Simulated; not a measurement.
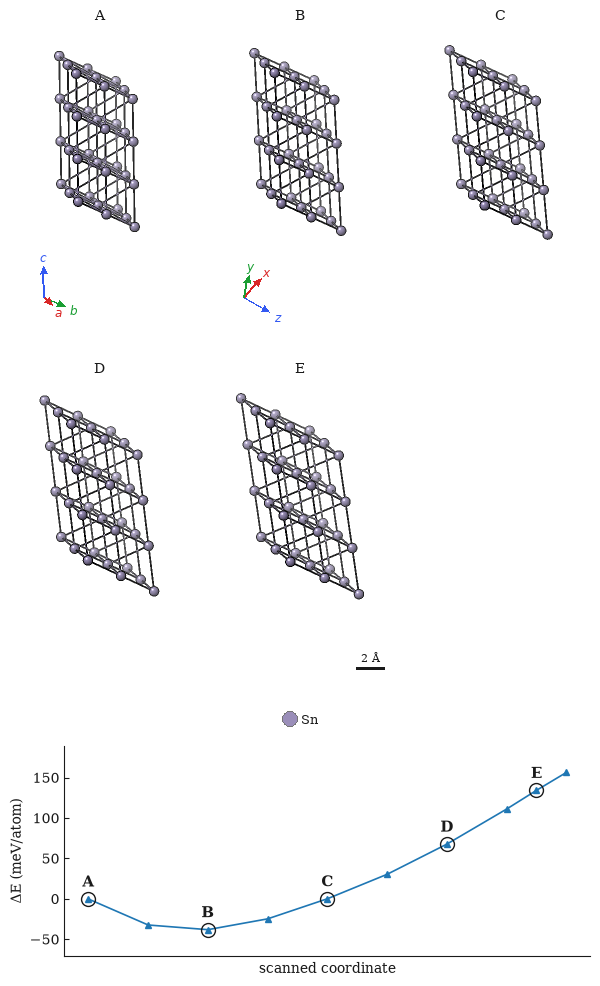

Frames of a one-coordinate scan of crystalline Sn (Im-3m). x, y and z are the Cartesian axes of the input. The picture is a ball-and-stick view of the cell of the calculation, repeated 2 × 2 × 3 with one cell outlined, seen slightly off an axis.

Level of theory: DFT PBEsol+D3(BJ), scalar-relativistic, plane waves, PAW. Settings: plane-wave cutoff 420 eV; k-point mesh 18 × 18 × 18; occupations gaussian; smearing width 0.15 eV; no spin polarisation. Energies (free energies at the smearing named) are counted from the cell as listed in its source, which wasn't relaxed.

> Which coordinate changes from frame to frame?

The cell is strained along z alone, with the atoms kept at their fractional coordinates. In the frames the strain is −0.15 (A), −0.075 (B), 0.00 (C), 0.075 (D), 0.1312 (E). Of the computed points the lowest is at the strain −0.075, −38.2 meV/atom. The unrelaxed reference is under a pressure of −4.3 GPa, which tilts the curve. The distortion takes the space group from Im-3m to I4/mmm. At the strain −0.15 the cell of the drawing goes a 3.282 → 3.126 Å, b 3.282 → 3.126 Å, c 3.282 → 3.126 Å, α 109.5° → 105.4°, β 109.5° → 105.4°, γ 109.5° → 118.0°.

Cost: 10 of the runs behind this (PBEsol+D3(BJ) single point) took 6.6 to 18 s of wall time each (median 15 s), on one thread of Intel Xeon at 2.5 GHz (Skylake/Cascade Lake). Launch command: `dft run input.yaml --threads 1 --pin off --max-ram 2560MiB --backend cpu --events-out ev --progress --plain --runs-dir out`. The hosts were shared, so the times are rough. The program was a development build.
